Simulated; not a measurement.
# Single-point calculation, with input and output: CdHgTe$_{2}$

- system: CdHgTe$_{2}$ (4 atoms in the cell)
- method: DFT, PBEsol, plane waves, PAW, spin-polarised

The structure derives from a Materials Project entry. Some settings of this run were made unusual or wrong on purpose.

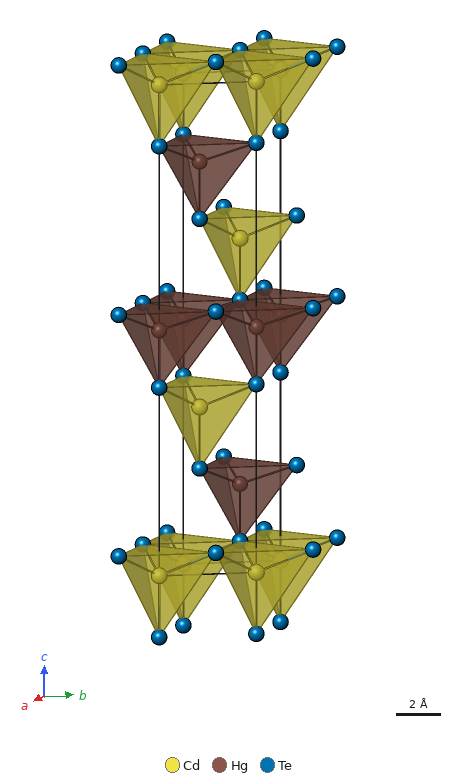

**Figure 1.** The input geometry (polyhedral view of the cell 3 times as large as that of the calculation, set on its symmetry axes, seen slightly off an axis; polyhedra are completed across the faces of the cell).

**The input**
```yaml
crystal:
  lattice:
    - [2.2995083466, 1.3276217628, 7.4950129738]
    - [-2.2995083466, 1.3276217628, 7.4950129738]
    - [0.0, -2.655243526, 7.4950129737]
  atoms:
    - { symbol: Cd, position: [0.9997407479, 0.9997407479, 0.9997407479] }
    - { symbol: Hg, position: [0.499960314, 0.499960314, 0.499960314] }
    - { symbol: Te, position: [0.1248852261, 0.1248852261, 0.1248852261] }
    - { symbol: Te, position: [0.6165189086, 0.6165189086, 0.6165189086] }
basis:
  ecutwfc: 420
kpoints:
  mp_grid: { grid: [12, 12, 12] }
hamiltonian:
  xc: pbesol
scf:
  occupations: { method: gaussian, width: 0.15 }
  max_iter: 100
output:
  forces: true
  eigenvalues: true
  stress: true
magnetization:
  spin_polarized: true
  initial_magnetization: 7
```

Run on 1 thread of AMD EPYC (Zen 5), 64 GiB of memory available, shared host.

Run as:
```bash
dft run input.yaml --threads 1 --pin off --max-ram 2560MiB --backend cpu --events-out ev --progress --plain --runs-dir out
```

**What the program printed**
```
basis.fft_grid_basis auto: the FFT boxes are laid along the combinations [[1, 0, -1], [0, 1, -1], [0, 0, 1]] of the cell's own vectors, 4.599, 4.599 and 7.951 Å long. The dense box has 32×32×54 points. Along the cell's own vectors, as sized, it would have 54×54×54, 2.85 times as many. Of the 6 symmetry operations that the crystal satisfies within crystal.symmetry.tolerance (time reversal apart; of a slab, those that keep its plane) the dense box along the cell's own vectors carries 6, and the one as laid loses 4 of those. basis.fft_grid_basis: typed keeps the cell's own vectors: state it where this run's energies or levels are differenced outside the engine with another run's, or held beside a run that keeps those vectors.
Engine: dft, x86_64-unknown-linux-gnu
Pseudopotentials: kind: paw
Pseudopotential: Cd, paw, valence charge 20, recommended cutoff 420 eV (normal), Cd.paw
Pseudopotential: Hg, paw, valence charge 20, recommended cutoff 420 eV (normal), Hg.paw
Pseudopotential: Te, paw, valence charge 16, recommended cutoff 420 eV (normal), Te.paw
Functional definition: PBEsol
  exchange = pbesol_x
  correlation = pbesol_c
Crystal: 4 atoms, lattice volume = 137.288 Å³
Basis set: ecut = 420 eV, 2713 PW (Γ), FFT grids on a1−a3, a2−a3, a3, exchange–correlation on 64×64×108 points (8 copies of the dense FFT grid, shifted against one another)
Bands: 48, of which v1, the nominal top of the filled ones, is band 36 counted from 1 (35 counted from 0)
Symmetry: 6 space group operations
Space group: R3m (ITA 160), of the structure as read, at distance tolerance 5.2e-5 Å
Magnetic group: BNS 160.65 (UNI 1295), of the structure as read, at distance tolerance 5.2e-5 Å
k-points: 189 of 1728 (time reversal used)
Non-local potential: Cd, projectors of the file, l = 0: 3, l = 1: 2, l = 2: 2, l = 3: 1
Non-local potential: Hg, projectors of the file, l = 0: 3, l = 1: 2, l = 2: 2, l = 3: 1
Non-local potential: Te, projectors of the file, l = 0: 2, l = 1: 2, l = 2: 2, l = 3: 2
PAW form: soft (Blöchl's): semilocal exchange-correlation on the pseudo side does not see the compensation charge
PAW frozen core: Cd, regenerated for the run's functional, and the local potential with it (the file was generated under x = pbe(κ = 0.804, μ = 0.2195149727645171), c = pbe(β = 0.06672455060314922))
PAW frozen core: Hg, regenerated for the run's functional, and the local potential with it (the file was generated under x = pbe(κ = 0.804, μ = 0.2195149727645171), c = pbe(β = 0.06672455060314922))
PAW frozen core: Te, regenerated for the run's functional, and the local potential with it (the file was generated under x = pbe(κ = 0.804, μ = 0.2195149727645171), c = pbe(β = 0.06672455060314922))
PAW one-centre angular grid: Cd, 590 points (default); XC on 64 Gauss nodes
PAW one-centre angular grid: Hg, 590 points (default); XC on 64 Gauss nodes
PAW one-centre angular grid: Te, 590 points (default); XC on 64 Gauss nodes
Initial density: superposition of atomic densities (chi_scale 0.1, normalization cell)
Starting moments: Σ|m| = 7 μB on 4 of 4 sites
Initial wavefunctions: pseudopotential atomic-orbital guess
Functional: x = pbesol(κ = 0.804, μ = 0.12345679012345678), c = pbesol(β = 0.046)
iter 1 solved again at ethr=2.53e-3 eV; its pass at ethr=3.10e-3 eV (dr2=1.82e0 eV) is discarded
SCF iter   1: F=—  HF=-35640.734373 eV  |F-HF|=—  |Δ(HF+E_count)|=         —  Δρ=7.92e-2 (↑7.92e-2 ↓6.38e-2)  dr2=1.84e0  dr2_m=6.28e0  M=7.000 μB ∫|m|=7.000 μB  β_m=1.00  ethr=2.53e-3  ⟨swp⟩=1.0  Hψ=105255  notcnv=0
preconditioner: auto → none  [metal: Δε(μ)=0.000 eV  Ē_g=11.747 eV  σ=0.150 eV  W_gap=0.00  n_scr=28 (ndim 8)  ℏωp=19.0 eV  f_vac=0.167  D(μ)=3.67/eV (n_scr^D=28)  sad-step TF]
SCF iter   2: F=—  HF=-35653.260650 eV  |F-HF|=—  |Δ(HF+E_count)|=         —  Δρ=3.42e-2 (↑3.38e-2 ↓3.42e-2)  dr2=1.04e0  dr2_m=1.32e0  M=0.038 μB ∫|m|=0.311 μB  β_m=0.30  ethr=2.53e-3  ⟨swp⟩=2.5  Hψ=31146  notcnv=0
Mixer restart at iter 2: flushing history
SCF iter   3: F=—  HF=-35654.533865 eV  |F-HF|=—  |Δ(HF+E_count)|=    1.27e0  Δρ=2.39e-2 (↑2.29e-2 ↓2.39e-2)  dr2=1.69e-1  dr2_m=6.49e-1  M=0.020 μB ∫|m|=0.232 μB  β_m=0.30  ethr=1.44e-3  ⟨swp⟩=2.4  Hψ=25608  notcnv=0  defer=1016
SCF iter   4: F=—  HF=-35655.259453 eV  |F-HF|=—  |Δ(HF+E_count)|=   7.26e-1  Δρ=1.64e-2 (↑1.60e-2 ↓1.64e-2)  dr2=2.88e-2  dr2_m=3.19e-1  M=0.009 μB ∫|m|=0.170 μB  β_m=0.30  ethr=2.35e-4  ⟨swp⟩=2.0  Hψ=23590  notcnv=0  defer=1072
SCF iter   5: F=—  HF=-35655.631542 eV  |F-HF|=—  |Δ(HF+E_count)|=   3.72e-1  Δρ=1.13e-2 (↑1.13e-2 ↓1.10e-2)  dr2=2.28e-3  dr2_m=1.55e-1  M=0.005 μB ∫|m|=0.127 μB  β_m=0.30  ethr=4.00e-5  ⟨swp⟩=2.2  Hψ=26743  notcnv=0  defer=1072
SCF iter   6: F=—  HF=-35655.817749 eV  |F-HF|=—  |Δ(HF+E_count)|=   1.86e-1  Δρ=7.91e-3 (↑7.91e-3 ↓7.66e-3)  dr2=4.34e-4  dr2_m=7.61e-2  M=0.003 μB ∫|m|=0.096 μB  β_m=0.30  ethr=3.16e-6  ⟨swp⟩=2.6  Hψ=26948  notcnv=0  defer=1072
SCF iter   7: F=—  HF=-35655.910148 eV  |F-HF|=—  |Δ(HF+E_count)|=   9.24e-2  Δρ=5.45e-3 (↑5.45e-3 ↓5.44e-3)  dr2=3.03e-5  dr2_m=3.73e-2  M=0.003 μB ∫|m|=0.072 μB  β_m=0.30  ethr=6.03e-7  ⟨swp⟩=2.0  Hψ=30846  notcnv=0  defer=1071
Mixer restart at iter 7: flushing history
spin-set hold released at iteration 7 (site moments contracting): the magnetisation degrees of freedom join the quasi-Newton model from the next iteration; the mixer history was flushed
SCF iter   8: F=—  HF=-35655.956122 eV  |F-HF|=—  |Δ(HF+E_count)|=   4.60e-2  Δρ=3.83e-3 (↑3.83e-3 ↓3.81e-3)  dr2=1.17e-5  dr2_m=1.83e-2  M=0.002 μB ∫|m|=0.055 μB  β_m=0.65  ethr=4.21e-8  ⟨swp⟩=3.0  Hψ=36692  notcnv=0  defer=1071
SCF iter   9: F=—  HF=-35656.002086 eV  |F-HF|=—  |Δ(HF+E_count)|=   4.60e-2  Δρ=1.76e-4 (↑1.76e-4 ↓1.63e-4)  dr2=2.46e-5  dr2_m=3.29e-5  M=0.000 μB ∫|m|=0.008 μB  β_m=0.77  ethr=1.63e-8  ⟨swp⟩=4.0  Hψ=41321  notcnv=0  defer=1074
SCF iter  10: F=—  HF=-35656.002166 eV  |F-HF|=—  |Δ(HF+E_count)|=   8.06e-5  Δρ=9.11e-5 (↑9.11e-5 ↓8.73e-5)  dr2=6.61e-5  dr2_m=4.35e-6  M=0.000 μB ∫|m|=0.003 μB  β_m=0.77  ethr=1.63e-8  ⟨swp⟩=3.0  Hψ=32221  notcnv=0  defer=1223
SCF iter  11: F=—  HF=-35656.002162 eV  |F-HF|=—  |Δ(HF+E_count)|=   3.83e-6  Δρ=4.94e-5 (↑4.50e-5 ↓4.94e-5)  dr2=2.81e-5  dr2_m=1.66e-6  M=0.000 μB ∫|m|=0.002 μB  β_m=0.66  ethr=1.63e-8  ⟨swp⟩=3.0  Hψ=30658  notcnv=0  defer=1321
SCF iter  12: F=—  HF=-35656.002161 eV  |F-HF|=—  |Δ(HF+E_count)|=   1.35e-6  Δρ=3.34e-5 (↑3.07e-5 ↓3.34e-5)  dr2=4.68e-6  dr2_m=3.67e-7  M=0.000 μB ∫|m|=0.001 μB  β_m=0.53  ethr=1.63e-8  ⟨swp⟩=2.2  Hψ=25585  notcnv=0  defer=1445
SCF iter  13: F=—  HF=-35656.002160 eV  |F-HF|=—  |Δ(HF+E_count)|=   6.74e-7  Δρ=1.11e-5 (↑7.50e-6 ↓1.11e-5)  dr2=2.33e-7  dr2_m=6.29e-8  M=0.000 μB ∫|m|=0.000 μB  β_m=0.70  ethr=6.49e-9  ⟨swp⟩=2.1  Hψ=21925  notcnv=0  defer=1537
SCF iter  14: F=—  HF=-35656.002160 eV  |F-HF|=—  |Δ(HF+E_count)|=   8.38e-8  Δρ=2.48e-6 (↑2.31e-6 ↓2.48e-6)  dr2=1.49e-8  dr2_m=5.31e-9  M=0.000 μB ∫|m|=0.000 μB  β_m=0.67  ethr=1.39e-10  ⟨swp⟩=10.9  Hψ=82662  notcnv=0
SCF iter  15: F=—  HF=-35656.002160 eV  |F-HF|=—  |Δ(HF+E_count)|=   7.79e-9  Δρ=3.90e-7 (↑3.03e-7 ↓3.90e-7)  dr2=4.70e-10  dr2_m=8.95e-11  M=0.000 μB ∫|m|=0.000 μB  β_m=0.60  ethr=2.07e-11  ⟨swp⟩=3.6  Hψ=42251  notcnv=0
SCF iter  16: F=-35656.002160 eV  HF=-35656.002160 eV  |F-HF|=3.64e-11  |Δ(HF+E_count)|=  3.64e-11  Δρ=1.38e-7 (↑1.22e-7 ↓1.38e-7)  dr2=7.32e-11  dr2_m=1.45e-11  M=0.000 μB ∫|m|=0.000 μB  ethr=1.00e-12  ⟨swp⟩=2.2  Hψ=32984  notcnv=0
SCF 1 converged in 16 iterations: F = -35656.002160 eV  dr2 = 7.32e-11
  greatest PAW one-centre occupation: 1.000 electrons in one spin orbital (limit 2), on the Cd atom at site 0 (counted from 0), in its partial waves of l = 0
```

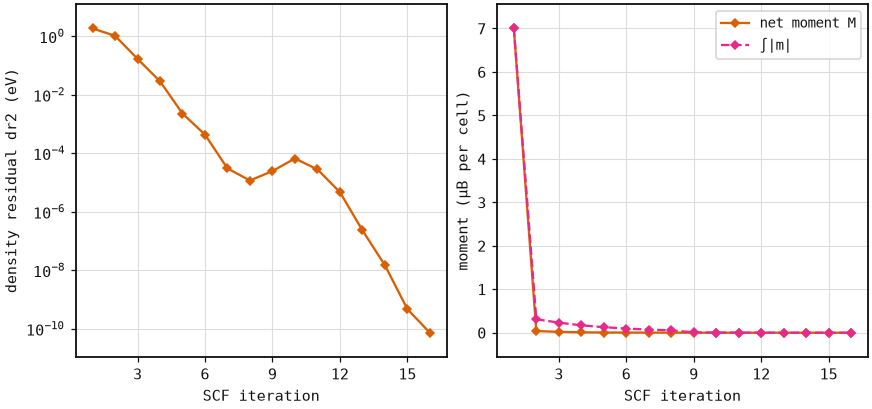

**Figure 2.** Convergence of the self-consistent field: density residual dr2 and magnetic moment against the SCF iteration. The residual falls unevenly and jumps up by a factor of two or more 2 times on the way down. The net moment goes from 7.0 to 0.0 μB per cell, and ∫|m| falls to zero.

```
WARN: the starting moments were not kept: the SCF closed with an absolute magnetisation of 6.0e-6 μB, where they sum to 7 μB in size (4 sites). That is at most 0.1 of that sum. Measured as dr2_m measures the in/out step, that magnetisation stands 1.2e-12 eV from none, at or under the dr2_threshold of 1.0e-7 eV: it is no larger than a step whose dr2_m would equal this threshold. The system may hold no moment; this SCF shows only that its start led to no more than that. To try another start: raise the starting moments (crystal.atoms[].spin, magnetization.per_species, magnetization.initial_magnetization, or on a non-collinear deck that types none of these the spinor_matrix: blocks that start its atoms; where the total moment is fixed, keep their sum and leave initial_magnetization as it is; typed ones take the place of any that the run laid by itself, positive ones on a crystal's lanthanoids without a Hubbard term where scf.initial_density.shell_occupations: [] is typed) or, if the notice of its spin-set hold's release reads "site moments contracting" or "site moments show no strong build", lengthen the hold (scf.mixing.spin_hold: { on: { confirm: 4 } }). Each may lead to a state that holds a moment. A second SCF, from the converged charge density, with the starting moments and any scf.initial_density.shell_occupations laid on it anew, would have followed, and was not run: the deck does not ask for one (magnetization.retry_lost_moments is false, the default). To let it run, set magnetization.retry_lost_moments: true and run the deck again, where that key's refused combinations let it; where memory then withholds it, that run's warning says so.
SCF converged after 16 iterations
Magnetization: 0.0000 μB (36.0000 up, 36.0000 down)
Absolute magnetization: 0.0000 μB (∫|ρ↑−ρ↓|, with the PAW one-centre terms)
Spin contamination: 0.0000 ħ² per cell (⟨S²⟩ above its minimum at these occupations)
Per-site moments (μB) at R_I (Å): [(-1.9908645155091662e-7, 1.1607248660340215), (2.0906540727029999e-7, 1.0810901211796242), (6.627951567620685e-7, 1.1607248660340215), (7.93079154342682e-7, 1.0810901211796242)]
Free energy (F): -35656.002160 eV
Harris-Foulkes:  -35656.002160 eV  (|F-HF|=3.64e-11)
Internal energy: -35656.001744 eV  (E = F + TS)
E sigma→0 (E₀):  -35656.001952 eV
Entropy (-TS):   -0.000417 eV (-0.104 meV/atom)
Fermi energy:    7.976436 eV
--- Per-component energies (eV) ---
  E_band       = -1581.626691
  E_kinetic    = 1470.427384
  E_local      = -10309.254248  (includes V_loc(G=0)·N_el)
  E_nonlocal   = -502.950825
  E_hartree    = 5097.318700
  E_xc         = -640.606703
  E_vxc        = -690.411063  (∫ρ·V_xc dr)
  E_paw        = -22984.261903  (= ΣΔE_a)
  E_vpaw       = -1744.075712  (= ΣTr[D̂ρ^β])
  E_aug_tail   = 0.000534  (compensation charges beyond the density's cutoff)
  E_ewald      = -7788.094924
  E_core_change = 1.420241  (= ΣΔE_core)
  E_smearing   = -0.000417  (= −TS)
  E_closure    = 0.000000  (closes the sum)
  Σ components = -35656.002160   (vs F -35656.002160, Δ=0.00e0)
--- Forces (eV/Å), atoms counted from 1 ---
  atom   1  Cd     0.00000000     0.00000000    -0.24776515
  atom   2  Hg     0.00000000     0.00000000    -0.95114166
  atom   3  Te    -0.00000000     0.00000000    -0.42542671
  atom   4  Te    -0.00000000    -0.00000000     1.62433920
  max |Σ_I F_I| component: 5.67e-6 eV/Å
--- Stress (GPa, compression-positive) ---
       -0.563130       0.000000       0.000000
        0.000000      -0.563130      -0.000000
        0.000000      -0.000000       2.720709
  P = ⅓ Tr σ = 0.5315 GPa (5.315 kbar)
--- Band table (eV; the first three rows and the last of 378) ---
  k-point 0 ↑: bands = ["-107.0478", "-94.3362", "-55.4794", "-55.4356", "-55.4356", "-55.4290", "-55.4290", "-55.4265", "-28.6099", "-28.6099", "-28.5955", "-28.5936", "-28.5936", "-28.5029", "-28.4724", "-28.4724", "-28.4231", "-28.4231", "-3.8452", "-3.2677", "-0.4960", "-0.4960", "-0.4253", "-0.3274", "-0.3274", "0.6929", "0.6929", "0.9892", "1.0533", "1.0533", "2.6590", "6.8370", "6.8370", "7.5075", "7.8083", "7.8441", "7.8441", "9.1885", "12.1258", "12.1258", "12.2403", "12.9193", "12.9193", "14.5127", "14.7327", "15.8808", "17.2145", "17.2145"]
  k-point 1 ↑: bands = ["-107.0478", "-94.3362", "-55.4794", "-55.4356", "-55.4356", "-55.4290", "-55.4290", "-55.4265", "-28.6100", "-28.6099", "-28.5955", "-28.5936", "-28.5936", "-28.5029", "-28.4724", "-28.4724", "-28.4231", "-28.4231", "-3.8164", "-3.2579", "-0.4915", "-0.4876", "-0.4204", "-0.3288", "-0.3266", "0.6958", "0.7025", "0.9961", "1.0537", "1.0546", "2.6980", "6.4719", "6.7795", "6.8617", "7.6364", "7.7289", "8.5374", "9.5277", "11.9329", "12.2807", "12.3755", "12.7023", "13.0648", "14.8358", "14.9781", "15.9429", "16.4049", "17.0154"]
  k-point 2 ↑: bands = ["-107.0478", "-94.3362", "-55.4794", "-55.4356", "-55.4356", "-55.4290", "-55.4290", "-55.4265", "-28.6100", "-28.6098", "-28.5954", "-28.5937", "-28.5936", "-28.5028", "-28.4724", "-28.4724", "-28.4231", "-28.4230", "-3.7351", "-3.2325", "-0.4799", "-0.4647", "-0.4054", "-0.3316", "-0.3239", "0.7084", "0.7276", "1.0047", "1.0601", "1.0712", "2.7954", "5.7870", "6.0452", "6.6311", "7.3607", "7.4438", "9.2163", "10.1313", "11.6320", "12.4067", "12.6707", "12.7970", "13.4602", "14.7065", "15.4395", "15.9655", "16.1778", "16.8435"]
  k-point 188 ↓: bands = ["-107.0478", "-94.3362", "-55.4794", "-55.4356", "-55.4356", "-55.4290", "-55.4290", "-55.4265", "-28.6099", "-28.6099", "-28.5955", "-28.5936", "-28.5936", "-28.5029", "-28.4724", "-28.4724", "-28.4231", "-28.4231", "-3.7025", "-3.4244", "-0.4931", "-0.4931", "-0.4642", "-0.3258", "-0.3258", "0.6855", "0.6855", "0.6857", "1.0520", "1.0520", "4.1052", "5.1203", "7.1065", "7.1065", "7.4703", "7.4703", "8.7769", "9.6551", "12.3910", "12.7659", "12.7659", "12.8038", "12.8038", "13.3193", "15.5749", "15.8078", "16.0105", "16.0105"]
```

**Outcome**

```csv
quantity,value
outcome,converged
space group (tolerance 0.01 Å),R3m (160)
electrons treated,72
free energy,−35656.0022 eV
Fermi energy,7.976 eV
gap on the k-point mesh,none (metallic)
net moment of the cell,0.00 μB
integrated absolute moment,0.00 μB
pressure,0.53 GPa
largest force (length of the vector),1.624 eV/Å
wall time,1.7 min
peak memory,1.7 GiB
```

**Notes**

The input was spoiled on purpose: a spin that needn't suit the system (`magnetization`). It hardly changed the energy here: the run converged to that of the sound run within 1 meV per atom. The program warns: starting moments were lost or changed.
